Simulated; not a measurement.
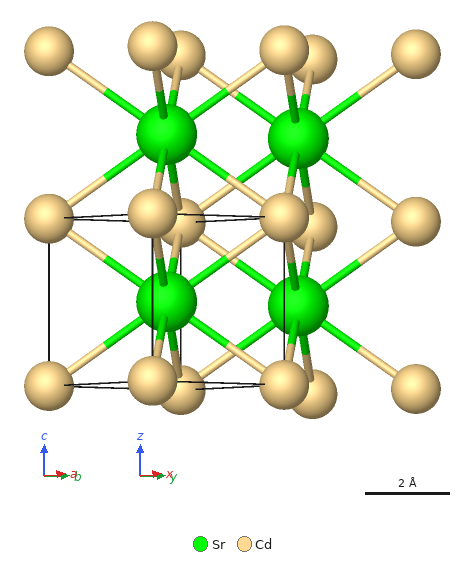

Crystalline SrCd (Pm-3m): Cd2 (one in each cell of 2 atoms) is moved over the plane of the Cartesian directions [1 1 0] and z, all else fixed. The picture shows the reference cell. Style: ball-and-stick. Shown: the cell of the calculation, repeated 1 × 2 × 2 with one cell outlined, nearly along the normal of the scanned plane.

All numbers below come from DFT PBEsol, scalar-relativistic, plane waves, PAW. (plane-wave cutoff 420 eV; k-point mesh 12 × 12 × 12; occupations gaussian; smearing width 0.15 eV; no spin polarisation). Energies (free energies at the smearing named) are counted from the cell as listed in its source, which wasn't relaxed.

Input file:
```yaml
crystal:
  lattice:
    - [4.003, 0.0, 0.0]
    - [0.0, 4.003, 0.0]
    - [0.0, 0.0, 4.003]
  atoms:
    - { symbol: Sr, position: [0.5, 0.5, 0.5] }
    - { symbol: Cd, position: [0.0, 0.0, 0.0] }
basis:
  ecutwfc: 420
kpoints:
  mp_grid: { grid: [12, 12, 12] }
hamiltonian:
  xc: pbesol
scf:
  occupations: { method: gaussian, width: 0.15 }
output:
  forces: true
  stress: true
  eigenvalues: true
  write_density: true
  write_potential: true
  elf: true
  volumetric_format: npy
```

Run as
```bash
dft run input.yaml --threads 1 --pin off --max-ram 2560MiB --backend cpu --events-out ev --progress --plain --runs-dir out
```

Give the energy at each point on a grid with rows −0.60, −0.30, 0.00, 0.30, 0.60 and columns −0.60, −0.30, 0.00, 0.30, 0.60 (displacement along [1 1 0] (Å); displacement along z (Å)).

Rows: displacement along [1 1 0] (Å); columns: displacement along z (Å); values in meV/cell.

|  | −0.60 | −0.30 | 0.00 | 0.30 | 0.60 |
| --- | --- | --- | --- | --- | --- |
| −0.60 | 996 | 547 | 396 | 547 | 996 |
| −0.30 | 486 | 188 | 89 | 188 | 486 |
| 0.00 | 340 | 85 | 0 | 85 | 340 |
| 0.30 | 486 | 188 | 89 | 188 | 486 |
| 0.60 | 996 | 547 | 396 | 547 | 996 |

In pairs of (displacement along [1 1 0] (Å); displacement along z (Å)): the lowest computed point lies at (0.00, 0.00) (0 meV/cell), the highest at (−0.60, −0.60), (0.60, 0.60), (0.60, −0.60), (−0.60, 0.60) (996 meV/cell).  Over the ranges scanned the energy rises by about as much along both axes.

As a map, interpolated between the computed points (dots):

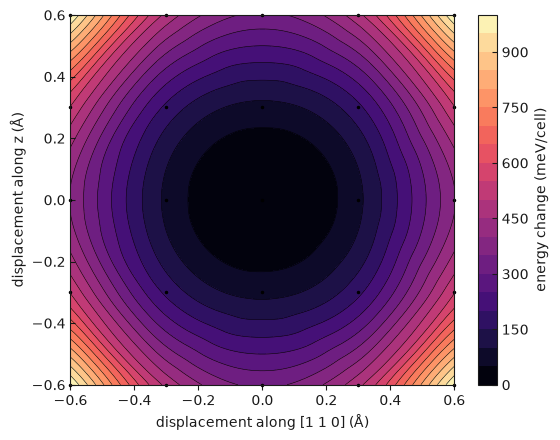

Timing: 9 of the runs behind this (PBEsol single point; inputs of 2 atoms) took 7.2 to 87 s of wall time each (median 38 s), on one thread of Arm Neoverse V1. The hosts were shared with other jobs. The program was a development build.
